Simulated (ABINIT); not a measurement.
# Run report: ZrB2, optical-spectrum calculation (part 1 of 2)

The run: optical-spectrum calculation of ZrB2 (P6/mmm, 3 atoms in the cell). Method and program: Kohn-Sham DFT of a periodic cell, PBE, PseudoDojo NC SR PBE v0.4.1 standard, no spin polarisation (ABINIT 10.8.3).

The structure derives from an entry of the Crystallography Open Database.

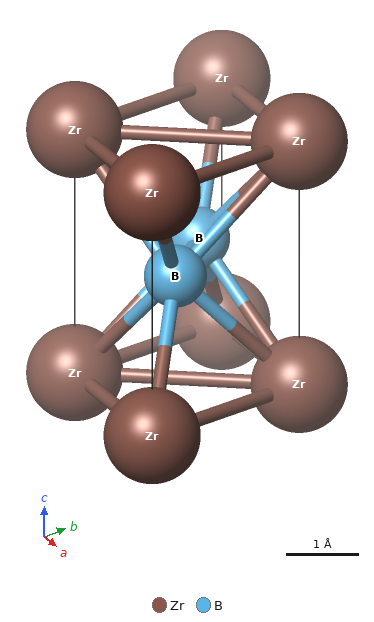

The structure as given in the input (ball-and-stick view of the cell of the calculation, seen slightly off an axis). An atom can appear more than once, as a periodic image. Near neighbours in the periodic cell (some may lie outside the picture): Zr has 12 B at 2.54 Å and 6 Zr at 3.17 Å; B has 3 B at 1.83 Å and 6 Zr at 2.54 Å.

Results in brief

- outcome: converged
- space group (tolerance 0.01 Å): P6/mmm (191)
- electrons treated: 18
- free energy: −1540.5247 eV
- Fermi energy: 12.645 eV
- pressure: −0.63 GPa
- largest force (length of the vector): under 0.001 eV/Å
- hardware: 1 thread of AMD EPYC (Zen 3), 32 GiB of memory available, shared host

Remarks

Points of doubt noted for this run: cutoff too low for stress; no intraband term.

Input
```
ndtset 3

pp_dirpath "./"
pseudos "Zr.upf, B.upf"

acell 5.9904318151 5.9904318151 6.6764023983
rprim
     1.0000000000     0.0000000000     0.0000000000
    -0.5000000000     0.8660254038     0.0000000000
     0.0000000000     0.0000000000     1.0000000000
ntypat 2
znucl 40 5
natom 3
typat 1 2 2
xred
            0.0            0.0            0.0
            2/3            1/3            1/2
            1/3            2/3            1/2

ecut 28.0

ngkpt 12 12 8
nshiftk 1
shiftk 0.0 0.0 0.5
istwfk *1

ixc 11

occopt 3
tsmear 0.05 eV

nstep 80

iomode 3
prteig 0
prtebands 0

nband1 13
tolvrs1 1.0e-12
prtden1 1
prtwf1 0
kptopt1 1

iscf2 -3
getden2 1
nband2 21
nbdbuf2 4
tolwfr2 1.0e-12
nstep2 120
prtden2 0
kptopt2 1

optdriver3 8
wfk_task3 "wfk_optics_fullbz"
getwfk3 2
nband3 17
kptopt3 1
prtevk3 1
inclvkb3 2
```

File optic.abi
```
&FILES
 ddkfile_1 = 'runo_DS3_1_EVK.nc',
 ddkfile_2 = 'runo_DS3_2_EVK.nc',
 ddkfile_3 = 'runo_DS3_3_EVK.nc',
 wfkfile = 'runo_DS3_WFK.nc'
/
&PARAMETERS
 broadening = 0.001837,
 domega = 0.002,
 maxomega = 0.8,
 scissor = 0.000000,
 tolerance = 0.002
/
&COMPUTATIONS
 num_lin_comp = 2,
 lin_comp = 11,33,
 num_nonlin_comp = 0
/
```

Launch command:
```bash
abinit run.abi > log 2>&1
optic optic.abi > optic.log 2>&1
```

Log
```
.Version 10.8.3 of ABINIT
 DATASET    1 : space group P6/m m m (#191); Bravais hP (primitive hexag.)
================================================================================
 Values of the parameters that define the memory need for DATASET  1.
     intxc =       0    ionmov =       0      iscf =       7    lmnmax =       6
     lnmax =       6     mgfft =      32  mpssoang =       3    mqgrid =    3001
     natom =       3  nloc_mem =       1    nspden =       1   nspinor =       1
    nsppol =       1      nsym =      24    n1xccc =    2501    ntypat =       2
    occopt =       3   xclevel =       2
       mpw =        1482          nfft =       28800          nkpt =          76
================================================================================
================================================================================

 DATASET    2 : space group P6/m m m (#191); Bravais hP (primitive hexag.)
================================================================================
 Values of the parameters that define the memory need for DATASET  2.
     intxc =       0    ionmov =       0      iscf =      -3    lmnmax =       6
     lnmax =       6     mgfft =      32  mpssoang =       3    mqgrid =    3001
     natom =       3  nloc_mem =       1    nspden =       1   nspinor =       1
    nsppol =       1      nsym =      24    n1xccc =    2501    ntypat =       2
    occopt =       3   xclevel =       2
       mpw =        1482          nfft =       28800          nkpt =          76
================================================================================
================================================================================

 DATASET    3 : space group P6/m m m (#191); Bravais hP (primitive hexag.)
================================================================================
 Values of the parameters that define the memory need for DATASET  3.
     intxc =       0    ionmov =       0      iscf =       7    lmnmax =       6
     lnmax =       6     mgfft =      32  mpssoang =       3    mqgrid =    3001
     natom =       3  nloc_mem =       1    nspden =       1   nspinor =       1
    nsppol =       1      nsym =      24    n1xccc =    2501    ntypat =       2
    occopt =       3   xclevel =       2
       mpw =        1482          nfft =       28800          nkpt =          76
================================================================================
================================================================================

--------------------------------------------------------------------------------
------------- Echo of variables that govern the present computation ------------
--------------------------------------------------------------------------------
 -outvars: echo values of preprocessed input variables --------
            acell      5.9904318151E+00  5.9904318151E+00  6.6764023983E+00 Bohr
              amu      9.12240000E+01  1.08110000E+01
             ecut      2.80000000E+01 Hartree
           getden1          0
           getden2          1
           getden3          0
           getwfk1          0
           getwfk2          0
           getwfk3          2
             iscf1          7
             iscf2         -3
             iscf3          7
              ixc          11
           jdtset        1    2    3
                       outvar_i_n : Printing only first  50 k-points.
         kptrlatt       12    0    0      0   12    0      0    0    8
          kptrlen      5.34112192E+01
            natom           3
            nband1         13
            nband2         21
            nband3         17
           nbdbuf1          0
           nbdbuf2          4
           nbdbuf3          0
           ndtset           3
            ngfft          30      30      32
             nkpt          76
            nstep1         80
            nstep2        120
            nstep3         80
             nsym          24
           ntypat           2
                       prtocc : prtvol=0, do not print more k-points.
                       prtocc : prtvol=0, do not print more k-points.
                       prtocc : prtvol=0, do not print more k-points.
           occopt           3
        optdriver1          0
        optdriver2          0
        optdriver3          8
           prtden1          1
           prtden2          0
           prtden3          1
        prtebands           0
           prteig           0
           prtevk1          0
           prtevk2          0
           prtevk3          1
            prtwf1          0
            prtwf2          1
            prtwf3          1
            rprim      1.0000000000E+00  0.0000000000E+00  0.0000000000E+00
                      -5.0000000000E-01  8.6602540380E-01  0.0000000000E+00
                       0.0000000000E+00  0.0000000000E+00  1.0000000000E+00
           shiftk      0.00000000E+00  0.00000000E+00  5.00000000E-01
          spgroup         191
           tolvrs1     1.00000000E-12
           tolvrs2     0.00000000E+00
           tolvrs3     0.00000000E+00
           tolwfr1     0.00000000E+00
           tolwfr2     1.00000000E-12
           tolwfr3     0.00000000E+00
           tsmear      1.83746611E-03 Hartree
            typat      1  2  2
         wfk_task1          0
         wfk_task2          0
         wfk_task3          7
                       outvars : Printing only first  50 k-points.
           xangst      0.0000000000E+00  0.0000000000E+00  0.0000000000E+00
                       1.5849999989E+00  9.1510017607E-01  1.7664999988E+00
                      -3.9354360011E-17  1.8302003521E+00  1.7664999988E+00
            xcart      0.0000000000E+00  0.0000000000E+00  0.0000000000E+00
                       2.9952159075E+00  1.7292887105E+00  3.3382011991E+00
                      -7.4368962281E-17  3.4585774211E+00  3.3382011991E+00
             xred      0.0000000000E+00  0.0000000000E+00  0.0000000000E+00
                       6.6666666667E-01  3.3333333333E-01  5.0000000000E-01
                       3.3333333333E-01  6.6666666667E-01  5.0000000000E-01
            znucl       40.00000    5.00000

================================================================================

 chkinp: Checking input parameters for consistency, jdtset=   1.

 chkinp: Checking input parameters for consistency, jdtset=   2.

 chkinp: Checking input parameters for consistency, jdtset=   3.

================================================================================
== DATASET  1 ==================================================================

--- !DatasetInfo
iteration_state: {dtset: 1, }
dimensions: {natom: 3, nkpt: 76, mband: 13, nsppol: 1, nspinor: 1, nspden: 1, mpw: 1482, }
cutoff_energies: {ecut:  28.0, pawecutdg:  -1.0, }
electrons: {nelect:   1.80000000E+01, charge:   0.00000000E+00, occopt:   3.00000000E+00, tsmear:   1.83746611E-03, }
meta: {optdriver: 0, ionmov: 0, optcell: 0, iscf: 7, paral_kgb: 0, }
...

 Exchange-correlation functional for the present dataset will be:
  GGA: Perdew-Burke-Ernzerhof functional - ixc=11
  J.P.Perdew, K.Burke, M.Ernzerhof, PRL 77, 3865 (1996)

 Real(R)+Recip(G) space primitive vectors, cartesian coordinates (Bohr,Bohr^-1):
 R(1)=  5.9904318  0.0000000  0.0000000  G(1)=  0.1669329  0.0963787  0.0000000
 R(2)= -2.9952159  5.1878661  0.0000000  G(2)=  0.0000000  0.1927575  0.0000000
 R(3)=  0.0000000  0.0000000  6.6764024  G(3)=  0.0000000  0.0000000  0.1497813
 Unit cell volume ucvol=  2.0748628E+02 bohr^3
 Angles (23,13,12)=  9.00000000E+01  9.00000000E+01  1.20000000E+02 degrees

 getcut: wavevector=  0.0000  0.0000  0.0000  ngfft=  30  30  32
         ecut(hartree)=     28.000   => boxcut(ratio)=   2.01216

--- Pseudopotential description ------------------------------------------------
- pspini: atom type   1  psp file is ./Zr.upf
  40.00000  12.00000  171031                  znucl, zion, pspdat
12 -101130 2 -1 1622                          pspcod,pspxc,lmax,lloc,mmax
     nproj     2     2     2

- pspini: atom type   2  psp file is ./B.upf
   5.00000   3.00000  171031                  znucl, zion, pspdat
12 -101130 1 -1 1534                          pspcod,pspxc,lmax,lloc,mmax
     nproj     2     2     0

   4.60361422E+02                                ecore*ucvol(ha*bohr**3)
--------------------------------------------------------------------------------

================================================================================

--- !BeginCycle
iteration_state: {dtset: 1, }
solver: {iscf: 7, nstep: 80, nline: 4, wfoptalg: 0, }
tolerances: {tolvrs: 1.00E-12, }
...

     iter   Etot(hartree)      deltaE(h)  residm     vres2
 ETOT  1  -56.523667584365    -5.652E+01 8.397E-02 3.303E+02
 ETOT  2  -56.582657682118    -5.899E-02 6.839E-02 1.330E+02
 ETOT  3  -56.613162397388    -3.050E-02 9.736E-03 1.988E-01
 ETOT  4  -56.613236546666    -7.415E-05 7.059E-03 5.738E-03
 ETOT  5  -56.613237992146    -1.445E-06 2.107E-03 2.315E-05
 ETOT  6  -56.613238000887    -8.741E-09 2.981E-03 1.132E-07
 ETOT  7  -56.613238000964    -7.708E-11 1.169E-03 4.246E-09
 ETOT  8  -56.613238000966    -2.196E-12 1.263E-03 1.118E-10
 ETOT  9  -56.613238000965     7.816E-13 1.593E-03 3.665E-13

 At SCF step    9       vres2   =  3.67E-13 < tolvrs=  1.00E-12 =>converged.

 Cartesian components of stress tensor (hartree/bohr^3)
  sigma(1 1)=  2.63545387E-05  sigma(3 2)=  0.00000000E+00
  sigma(2 2)=  2.63545383E-05  sigma(3 1)=  0.00000000E+00
  sigma(3 3)=  1.12445378E-05  sigma(2 1)=  0.00000000E+00
```
